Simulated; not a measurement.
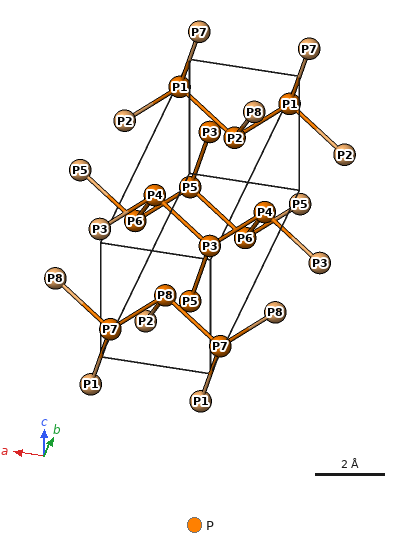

*The structure as given in the input (ball-and-stick view of the cell of the calculation, seen at an oblique angle; neighbours outside the cell are drawn fainter; atoms are numbered from 1 in the order of the input). An atom can appear more than once, as a periodic image.*

# P: geometry relaxation

- system: P (Cmce, 8 atoms in the cell)
- method: DFT PBEsol+D3(BJ), scalar-relativistic, plane waves, PAW, no spin polarisation

The structure derives from an entry of the Crystallography Open Database. It belongs to a series of runs on one base structure; here: strain along c alone, the other axes held, atoms relaxed: +6.0 %. Figures and captions count atoms from 1; the log counts them from 0 in places.

Input:
```yaml
crystal:
  lattice:
    - [3.3491405139, 0.0, 0.0]
    - [0.0, 9.8955566793, 0.0]
    - [0.0, 0.0, 4.0595939981]
  atoms:
    - { symbol: P, position: [0.0, 0.8896761001, 0.9357578763] }
    - { symbol: P, position: [0.5, 0.8896761001, 0.5642421237] }
    - { symbol: P, position: [0.5, 0.6103238999, 0.0642421237] }
    - { symbol: P, position: [0.0, 0.6103238999, 0.4357578763] }
    - { symbol: P, position: [0.5, 0.3896761001, 0.9357578763] }
    - { symbol: P, position: [0.0, 0.3896761001, 0.5642421237] }
    - { symbol: P, position: [0.0, 0.1103238999, 0.0642421237] }
    - { symbol: P, position: [0.5, 0.1103238999, 0.4357578763] }
basis:
  ecutwfc: 420
kpoints:
  mp_grid: { grid: [10, 4, 10] }
hamiltonian:
  xc: pbesol
  dispersion: d3bj
scf:
  occupations: { method: gaussian, width: 0.1 }
output:
  forces: true
  stress: true
  eigenvalues: true
  write_density: true
  write_potential: true
  elf: true
  volumetric_format: npy
relax:
  adjacent_minimum: "off"
  f_tol: 0.008
  max_steps: 40
```

Run as:
```bash
dft run input.yaml --threads 1 --pin off --max-ram 2560MiB --backend cpu --events-out ev --progress --plain --runs-dir out
```

Output:
```
Warning: output.stress: scf.convergence.dr2_threshold = 6.4e-8 eV (the default of a walk held to its f_tol) is looser than the 8e-10 eV advised for a printed stress (1e-10 eV for each atom of the cell: 8). What an SCF threshold leaves in a stress goes as its square root, and in the free energy as the threshold itself, and one threshold admits the most on a small cell: of the crystals measured, under no hybrid functional and no lock of the moments, on runs that ended without the residual-converged pass, on stresses that held no estimate of that error, the worst erred by over 100 MPa in a component at 1e-7 eV an atom and by under 5 at 1e-10. Every solve of this run answers to scf.convergence.dr2_threshold, and the tensor of one is reported: a single SCF on the reported geometry and on this run's grids (its basis.xc_grid and basis.ecutrho_ratio typed), with scf.convergence.dr2_threshold at 8e-10 eV or tighter, prints it and tightens no other solve. Else set scf.convergence.dr2_threshold to 8e-10 eV or tighter. The threshold is an SCF's pass mark: one that does not reach it within its budget of iterations ends unconverged, or closes short of it on a stop that the run arms, and scf.convergence.dr2_threshold's page says what that costs each kind of run
Engine: dft, aarch64-unknown-linux-gnu
Pseudopotentials: kind: paw
Pseudopotential: P, paw, valence charge 5, recommended cutoff 420 eV (normal), P.paw
Functional definition: PBEsol
  exchange = pbesol_x
  correlation = pbesol_c
Crystal: 8 atoms, lattice volume = 134.541 Å³
Basis set: ecut = 420 eV, 2631 PW (Γ), exchange–correlation on 48×144×60 points (8 copies of the dense FFT grid, shifted against one another)
Bands: 28, of which v1, the nominal top of the filled ones, is band 20 counted from 1 (19 counted from 0)
Symmetry: 16 space group operations
Space group: Cmce (ITA 64), of the structure as read, at distance tolerance 5.1e-5 Å
k-points: 108 of 400
Non-local potential: P, projectors of the file, l = 0: 2, l = 1: 2, l = 2: 2
PAW form: soft (Blöchl's): semilocal exchange-correlation on the pseudo side does not see the compensation charge
PAW frozen core: P, regenerated for the run's functional, and the local potential with it (the file was generated under x = pbe(κ = 0.804, μ = 0.2195149727645171), c = pbe(β = 0.06672455060314922))
PAW one-centre angular grid: P, 110 points (default); XC on 64 Gauss nodes
Initial density: superposition of atomic densities (neutral atoms: chi_scale 0, normalization atom), corrected by the library's trained network
Initial wavefunctions: pseudopotential atomic-orbital guess
Functional: x = pbesol(κ = 0.804, μ = 0.12345679012345678), c = pbesol(β = 0.046)
SCF iter   1: F=—  HF=-5922.909956 eV  |F-HF|=—  |Δ(HF+E_count)|=         —  Δρ=3.95e-3  dr2=1.85e-2  ethr=1.77e-3  ⟨swp⟩=9.0  Hψ=19571  notcnv=0
preconditioner: auto → Kerker (q_TF=auto, 2.229 Å⁻¹)  [metal: Δε(μ)=0.010 eV  Ē_g=9.006 eV  σ=0.100 eV  W_gap=0.05  n_scr=22 (ndim 8)  ℏωp=20.2 eV  f_vac=0.000  D(μ)=0.89/eV (n_scr^D=2)]
SCF iter   2: F=—  HF=-5922.908092 eV  |F-HF|=—  |Δ(HF+E_count)|=   1.86e-3  Δρ=2.39e-3  dr2=7.46e-3  ethr=4.62e-5  ⟨swp⟩=2.0  Hψ=5168  notcnv=0  defer=3
SCF iter   3: F=—  HF=-5922.906735 eV  |F-HF|=—  |Δ(HF+E_count)|=   1.36e-3  Δρ=3.99e-4  dr2=2.29e-4  ethr=1.87e-5  ⟨swp⟩=2.1  Hψ=4342  notcnv=0  defer=3
SCF iter   4: F=—  HF=-5922.906681 eV  |F-HF|=—  |Δ(HF+E_count)|=   5.31e-5  Δρ=1.48e-4  dr2=2.81e-5  ethr=5.73e-7  ⟨swp⟩=2.8  Hψ=5018  notcnv=0  defer=3
iter 5 did not close the SCF: its close was put off for the readings that it lacked (scf_convergence_deferred on its scf_iter line)
SCF iter   5: F=-5922.906680 eV  HF=-5922.906680 eV  |F-HF|=3.98e-8  |Δ(HF+E_count)|=   1.07e-6  Δρ=1.44e-5  dr2=3.49e-7  ethr=7.03e-8  ⟨swp⟩=2.5  Hψ=4849  notcnv=0  defer=3
SCF iter   6: F=-5922.906680 eV  HF=-5922.906680 eV  |F-HF|=3.92e-8  |Δ(HF+E_count)|=   9.93e-8  Δρ=4.44e-6  dr2=6.13e-8  ethr=8.73e-10  ⟨swp⟩=14.3  Hψ=26538  notcnv=0
SCF 1 converged in 6 iterations: F = -5922.906680 eV  dr2 = 6.13e-8
  greatest PAW one-centre occupation: 0.810 electrons in one spin orbital (limit 2), on the P atom at site 7 (counted from 0), in its partial waves of l = 0
relax step   1: F+E_penalty+E_count = -5922.90668044 eV  Δ(F+E_penalty+E_count) = +0.000e0 eV  max|allowed force component| = 2.472e-1 eV/Å  Δτ_max = 0.0000 Å  (6 SCF iters, dr2 threshold 1.60e-6 eV, accepted)
Initial density: handed on by an earlier stage of this run
Initial wavefunctions: those handed on with the density
iter 1 solved again at ethr=1.52e-6 eV; its pass at ethr=3.10e-3 eV (dr2=6.09e-4 eV) is discarded
SCF iter   1: F=—  HF=-5922.919030 eV  |F-HF|=—  |Δ(HF+E_count)|=         —  Δρ=8.23e-4  dr2=6.18e-4  ethr=1.52e-6  ⟨swp⟩=3.1  Hψ=12194  notcnv=0  defer=289
preconditioner: auto → Kerker (q_TF=auto, 2.229 Å⁻¹)  [metal: Δε(μ)=0.027 eV  Ē_g=9.041 eV  σ=0.100 eV  W_gap=0.15  n_scr=22 (ndim 8)  ℏωp=20.2 eV  f_vac=0.000  D(μ)=0.73/eV (n_scr^D=2)]
SCF iter   2: F=—  HF=-5922.918871 eV  |F-HF|=—  |Δ(HF+E_count)|=   1.59e-4  Δρ=4.68e-4  dr2=2.08e-4  ethr=1.52e-6  ⟨swp⟩=1.2  Hψ=2779  notcnv=0  defer=289
SCF iter   3: F=-5922.918810 eV  HF=-5922.918810 eV  |F-HF|=1.04e-7  |Δ(HF+E_count)|=   6.11e-5  Δρ=3.61e-5  dr2=1.50e-6  ethr=9.55e-9  ⟨swp⟩=17.7  Hψ=30265  notcnv=0
SCF 2 converged in 3 iterations: F = -5922.918810 eV  dr2 = 1.50e-6
relax step   2: F+E_penalty+E_count = -5922.91881012 eV  Δ(F+E_penalty+E_count) = -1.213e-2 eV  max|allowed force component| = 1.120e-1 eV/Å  Δτ_max = 0.0084 Å  (3 SCF iters, dr2 threshold 3.82e-6 eV, accepted)
SCF iter   1: F=—  HF=-5922.921755 eV  |F-HF|=—  |Δ(HF+E_count)|=         —  Δρ=6.24e-4  dr2=3.57e-4  ethr=9.08e-6  ⟨swp⟩=3.5  Hψ=8739  notcnv=0  defer=290
preconditioner: auto → Kerker (q_TF=auto, 2.229 Å⁻¹)  [metal: Δε(μ)=0.012 eV  Ē_g=9.063 eV  σ=0.100 eV  W_gap=0.07  n_scr=22 (ndim 8)  ℏωp=20.2 eV  f_vac=0.000  D(μ)=0.69/eV (n_scr^D=2)]
SCF iter   2: F=—  HF=-5922.921660 eV  |F-HF|=—  |Δ(HF+E_count)|=   9.50e-5  Δρ=3.61e-4  dr2=1.25e-4  ethr=8.92e-7  ⟨swp⟩=1.4  Hψ=4157  notcnv=0  defer=290
SCF iter   3: F=-5922.921627 eV  HF=-5922.921626 eV  |F-HF|=5.64e-8  |Δ(HF+E_count)|=   3.34e-5  Δρ=2.83e-5  dr2=7.16e-7  ethr=1.96e-9  ⟨swp⟩=17.3  Hψ=30044  notcnv=0
SCF 3 converged in 3 iterations: F = -5922.921627 eV  dr2 = 7.16e-7
  greatest PAW one-centre occupation: 0.809 electrons in one spin orbital (limit 2), on the P atom at site 7 (counted from 0), in its partial waves of l = 0
relax step   3: F+E_penalty+E_count = -5922.92162655 eV  Δ(F+E_penalty+E_count) = -2.816e-3 eV  max|allowed force component| = 4.712e-3 eV/Å  Δτ_max = 0.0065 Å  (3 SCF iters, dr2 threshold 7.85e-7 eV, accepted)
iter 1 solved again at ethr=1.79e-9 eV; its pass at ethr=3.10e-3 eV (dr2=7.16e-7 eV) is discarded
SCF iter   1: F=—  HF=-5922.921652 eV  |F-HF|=—  |Δ(HF+E_count)|=         —  Δρ=2.83e-5  dr2=7.15e-7  ethr=1.79e-9  ⟨swp⟩=1.0  Hψ=8640  notcnv=0
preconditioner: auto → Kerker (q_TF=auto, 2.229 Å⁻¹)  [metal: Δε(μ)=0.010 eV  Ē_g=9.063 eV  σ=0.100 eV  W_gap=0.05  n_scr=22 (ndim 8)  ℏωp=20.2 eV  f_vac=0.000  D(μ)=0.70/eV (n_scr^D=2)]
SCF iter   2: F=—  HF=-5922.921627 eV  |F-HF|=—  |Δ(HF+E_count)|=   2.57e-5  Δρ=1.76e-5  dr2=3.09e-7  ethr=1.79e-9  ⟨swp⟩=1.0  Hψ=2728  notcnv=0
SCF iter   3: F=-5922.921627 eV  HF=-5922.921627 eV  |F-HF|=7.11e-10  |Δ(HF+E_count)|=   6.86e-8  Δρ=1.97e-6  dr2=6.70e-9  ethr=1.60e-10  ⟨swp⟩=8.0  Hψ=20526  notcnv=0
SCF 4 converged in 3 iterations: F = -5922.921627 eV  dr2 = 6.70e-9
relax step   4: F+E_penalty+E_count = -5922.92162660 eV  Δ(F+E_penalty+E_count) = -5.218e-8 eV  max|allowed force component| = 4.691e-3 eV/Å  Δτ_max = 0.0000 Å  (3 SCF iters, accepted)
```

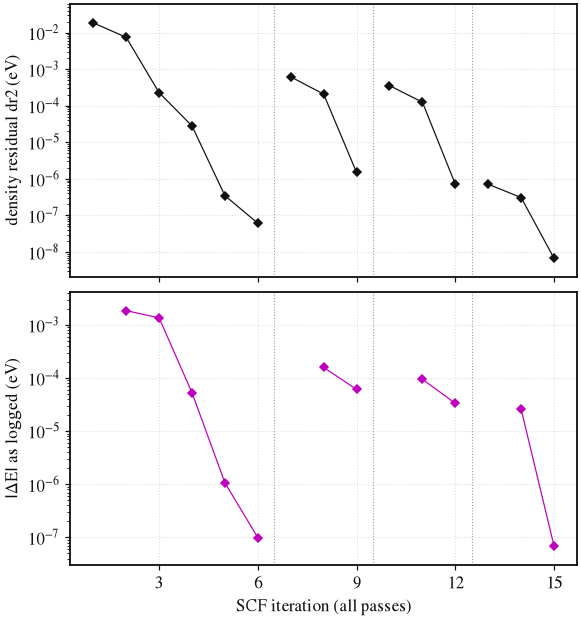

*Convergence of the self-consistent field: density residual dr2 and size of the energy change against the SCF iteration. The dotted lines part the SCF passes of the relaxation: geometry steps, rejected trials and re-solves on a re-selected basis.*

The passes take 6, 3, 3 and 3 iterations.

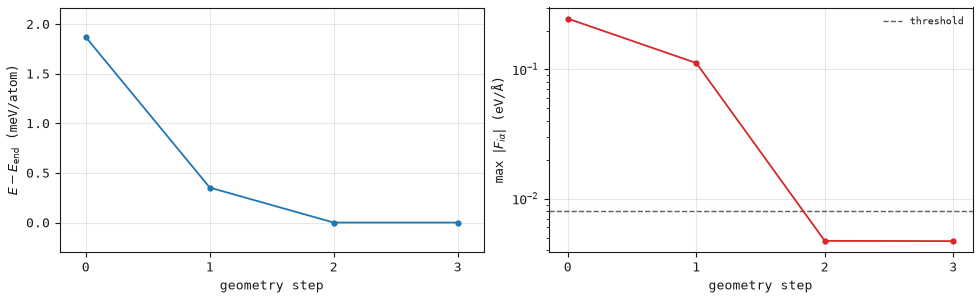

*Progress of the relaxation, step by step (the first geometry is step 0 here and step 1 in the log).*

The largest moves, 0.015 Å, are those of 8 atoms (P1, P2, P3, P4 and others). The lattice vectors keep their values. Among the contacts that change: P1–P2 2.254 → 2.235 Å, P1–P7 2.245 → 2.240 Å. The space group stays Cmce (No. 64). Over 3 geometry steps the energy falls by 1.9 meV per atom. Largest force component: 0.25 eV/Å at the start, 0.0047 eV/Å at the end. (Atoms are counted from 1 in the order of the input.)

```
SCF converged after 3 iterations
Free energy (F): -5922.921627 eV
Harris-Foulkes:  -5922.921627 eV  (|F-HF|=7.11e-10)
Internal energy: -5922.918143 eV  (E = F + TS)
E sigma→0 (E₀):  -5922.919885 eV
Entropy (-TS):   -0.003483 eV (-0.435 meV/atom)
Fermi energy:    9.090850 eV
--- Per-component energies (eV) ---
  E_band       = 91.125260
  E_kinetic    = 564.620965
  E_local      = -384.382578  (includes V_loc(G=0)·N_el)
  E_nonlocal   = 272.558443
  E_hartree    = 93.601276
  E_xc         = -489.594389
  E_vxc        = -487.759478  (∫ρ·V_xc dr)
  E_paw        = -4432.865581  (= ΣΔE_a)
  E_vpaw       = -61.114386  (= ΣTr[D̂ρ^β])
  E_aug_tail   = 0.000024  (compensation charges beyond the density's cutoff)
  E_ewald      = -1544.540477
  E_disp       = -2.684594  (pairwise vdW)
  E_core_change = 0.368769  (= ΣΔE_core)
  E_smearing   = -0.003483  (= −TS)
  E_closure    = 0.000000  (closes the sum)
  Σ components = -5922.921627   (vs F -5922.921627, Δ=0.00e0)
--- Forces (eV/Å), atoms counted from 1 ---
  atom   1  P      0.00000000     0.00153834     0.00469147
  atom   2  P     -0.00000000     0.00153834    -0.00469147
  atom   3  P     -0.00000000    -0.00153834    -0.00469147
  atom   4  P      0.00000000    -0.00153834     0.00469147
  atom   5  P      0.00000000     0.00153834     0.00469147
  atom   6  P     -0.00000000     0.00153834    -0.00469147
  atom   7  P     -0.00000000    -0.00153834    -0.00469147
  atom   8  P      0.00000000    -0.00153834     0.00469147
  max |Σ_I F_I| component: 1.30e-17 eV/Å
--- Stress (GPa, compression-positive) ---
       -2.797677       0.000000      -0.000000
        0.000000      -0.346678       0.000000
       -0.000000       0.000000      -2.333462
  P = ⅓ Tr σ = -1.8259 GPa (-18.259 kbar)
--- Band table (eV; the first three rows and the last of 108) ---
  k-point 0: bands = ["-7.0811", "-6.5959", "-4.6265", "-3.3805", "0.0894", "0.3056", "1.4867", "3.3172", "3.4956", "3.8661", "3.9354", "4.4651", "4.8728", "5.1450", "6.2121", "6.3207", "6.9394", "7.3018", "7.6073", "8.6422", "9.2554", "9.9384", "10.2701", "10.3309", "10.7757", "11.4897", "12.2672", "12.6722"]
  k-point 1: bands = ["-7.0084", "-6.5277", "-4.5971", "-3.4447", "-0.1048", "-0.0564", "1.5402", "2.5592", "3.7487", "4.2237", "4.4341", "4.5272", "4.7228", "4.9286", "6.2298", "6.9134", "7.0275", "7.2437", "7.5802", "8.6256", "9.3045", "10.0260", "10.0891", "10.7659", "11.0082", "11.3160", "12.0443", "12.3188"]
  k-point 2: bands = ["-6.7921", "-6.3265", "-4.5369", "-3.6814", "-0.7365", "-0.4017", "1.4394", "1.6600", "3.4624", "4.6560", "4.7103", "4.9629", "5.0911", "5.4338", "6.2660", "6.5490", "6.8145", "8.0103", "8.3272", "8.5407", "9.3243", "10.3092", "10.4583", "10.6160", "10.8224", "11.6201", "11.6414", "11.8938"]
  k-point 107: bands = ["-3.3322", "-3.3322", "-3.3322", "-3.3322", "-1.2084", "-1.2084", "-1.2084", "-1.2084", "2.9553", "2.9553", "2.9553", "2.9553", "3.1690", "3.1690", "3.1690", "3.1690", "6.9665", "6.9665", "6.9665", "6.9665", "10.5878", "10.5878", "10.5878", "10.5878", "14.2054", "14.2054", "14.2054", "14.2054"]
--- Relaxed structure (4 steps of the walk, 4 accepted, 0 SCFs on fresh bases) ---
  F+E_penalty+E_count = -5922.92162660 eV   max|allowed force component| = 4.691e-3 eV/Å
  atoms:
    - { symbol: P, position: [-8.985187470085668e-35, 0.8902496789147398, 0.9323680754160032] }
    - { symbol: P, position: [0.49999999999999994, 0.8902496789147398, 0.5676319245839969] }
    - { symbol: P, position: [0.49999999999999994, 0.60975032108526, 0.0676319245839969] }
    - { symbol: P, position: [-1.761096744136791e-34, 0.60975032108526, 0.43236807541600314] }
    - { symbol: P, position: [0.49999999999999994, 0.39024967891473994, 0.9323680754160032] }
    - { symbol: P, position: [2.408030241982959e-34, 0.39024967891473994, 0.5676319245839969] }
    - { symbol: P, position: [1.2579262458119935e-34, 0.10975032108525998, 0.0676319245839969] }
    - { symbol: P, position: [0.49999999999999994, 0.10975032108525998, 0.43236807541600314] }
```

Trajectory as extended XYZ (Å, eV, eV/Å), 4 frames, from step=1 to step=4:
```
8
Lattice="3.3491 0.0000 0.0000 0.0000 9.8956 0.0000 0.0000 0.0000 4.0596" Properties=species:S:1:pos:R:3:forces:R:3 step=1 energy=-5922.90668
P     0.0000    8.8038    3.7988    0.0000   0.0603  -0.2472
P     1.6746    8.8038    2.2906    0.0000   0.0603   0.2472
P     1.6746    6.0395    0.2608    0.0000  -0.0603   0.2472
P     0.0000    6.0395    1.7690    0.0000  -0.0603  -0.2472
P     1.6746    3.8561    3.7988    0.0000   0.0603  -0.2472
P     0.0000    3.8561    2.2906    0.0000   0.0603   0.2472
P     0.0000    1.0917    0.2608    0.0000  -0.0603   0.2472
P     1.6746    1.0917    1.7690    0.0000  -0.0603  -0.2472
8
Lattice="3.3491 0.0000 0.0000 0.0000 9.8956 0.0000 0.0000 0.0000 4.0596" Properties=species:S:1:pos:R:3:forces:R:3 step=2 energy=-5922.91881
P     0.0000    8.8075    3.7912    0.0000   0.0189  -0.1120
P     1.6746    8.8075    2.2982    0.0000   0.0189   0.1120
P     1.6746    6.0359    0.2684    0.0000  -0.0189   0.1120
P     0.0000    6.0359    1.7614    0.0000  -0.0189  -0.1120
P     1.6746    3.8597    3.7912    0.0000   0.0189  -0.1120
P     0.0000    3.8597    2.2982    0.0000   0.0189   0.1120
P     0.0000    1.0881    0.2684    0.0000  -0.0189   0.1120
P     1.6746    1.0881    1.7614    0.0000  -0.0189  -0.1120
8
Lattice="3.3491 0.0000 0.0000 0.0000 9.8956 0.0000 0.0000 0.0000 4.0596" Properties=species:S:1:pos:R:3:forces:R:3 step=3 energy=-5922.92163
P     0.0000    8.8095    3.7850    0.0000   0.0016   0.0047
P     1.6746    8.8095    2.3044    0.0000   0.0016  -0.0047
P     1.6746    6.0338    0.2746    0.0000  -0.0016  -0.0047
P     0.0000    6.0338    1.7552    0.0000  -0.0016   0.0047
P     1.6746    3.8617    3.7850    0.0000   0.0016   0.0047
P     0.0000    3.8617    2.3044    0.0000   0.0016  -0.0047
P     0.0000    1.0860    0.2746    0.0000  -0.0016  -0.0047
P     1.6746    1.0860    1.7552    0.0000  -0.0016   0.0047
8
Lattice="3.3491 0.0000 0.0000 0.0000 9.8956 0.0000 0.0000 0.0000 4.0596" Properties=species:S:1:pos:R:3:forces:R:3 step=4 energy=-5922.92163
P     0.0000    8.8095    3.7850    0.0000   0.0015   0.0047
P     1.6746    8.8095    2.3044    0.0000   0.0015  -0.0047
P     1.6746    6.0338    0.2746    0.0000  -0.0015  -0.0047
P     0.0000    6.0338    1.7552    0.0000  -0.0015   0.0047
P     1.6746    3.8617    3.7850    0.0000   0.0015   0.0047
P     0.0000    3.8617    2.3044    0.0000   0.0015  -0.0047
P     0.0000    1.0860    0.2746    0.0000  -0.0015  -0.0047
P     1.6746    1.0860    1.7552    0.0000  -0.0015   0.0047
```

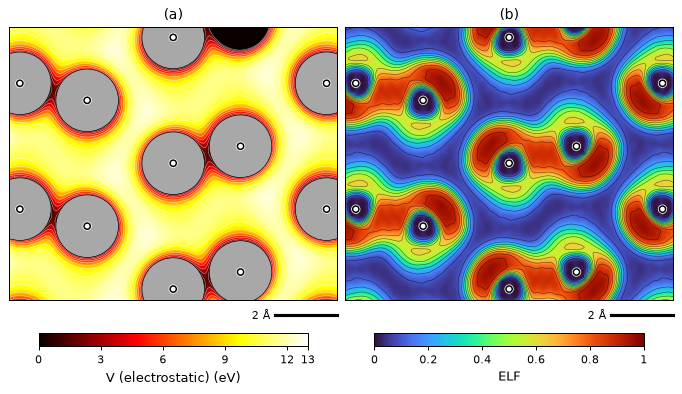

*(a) electrostatic potential energy of an electron; (b) ELF on the (100) plane of the conventional cell. Circles mark the nuclei in the plane (P). Grey discs, where drawn, cover atomic cores.*

P–P (2.24 Å): the ELF peaks at about 0.90 between the atoms (localised, shared-pair bonding). Outside the cores the potential energy rises away from the atoms and is highest about 1.9 Å from the nearest atoms; outside the discs it spans about 12 eV, and its zero is arbitrary. The fields are those of the smooth PAW valence density.

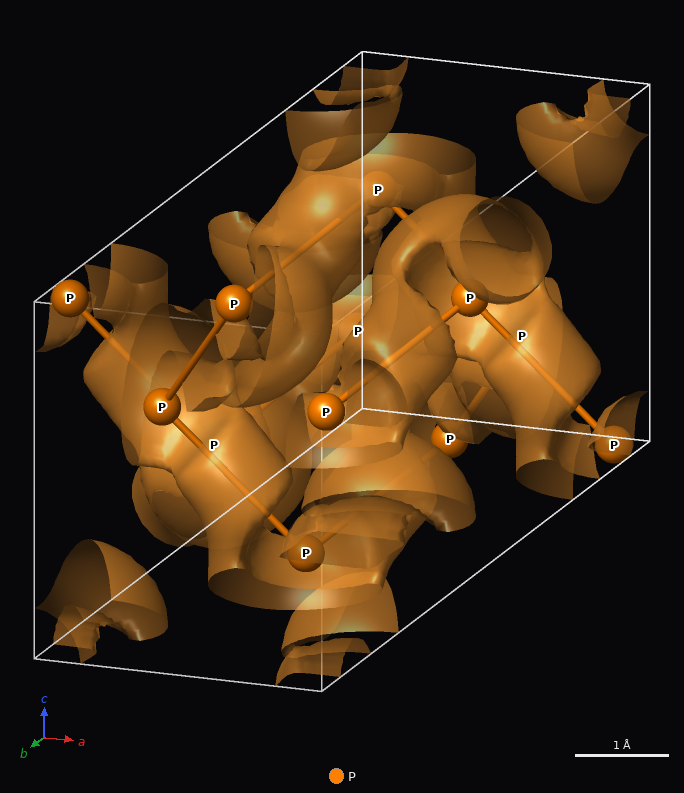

*Isosurface of the electron localisation function at 0.7 (orange), seen at an oblique angle. Core shells and regions of very low density are left out. Sticks mark near contacts. The outline is the cell set on symmetry axes.*



Summary:

```csv
quantity,value
outcome,converged
space group (tolerance 0.01 Å),Cmce (64)
electrons treated,40
free energy,−5922.9216 eV
Fermi energy,9.091 eV
gap on the k-point mesh,none (metallic)
pressure,−1.83 GPa
final volume,134.54 Å³
largest force (length of the vector) at the end,0.005 eV/Å
final cell,"a = 3.349 Å, b = 9.896 Å, c = 4.060 Å, α = 90.00°, β = 90.00°, γ = 90.00°"
hardware,"1 thread of Arm Neoverse V2, 24 GiB of memory available, shared host"
wall time,92 s
peak memory,0.56 GiB
```

The program warns: the SCF threshold is looser than advised for the printed stress.
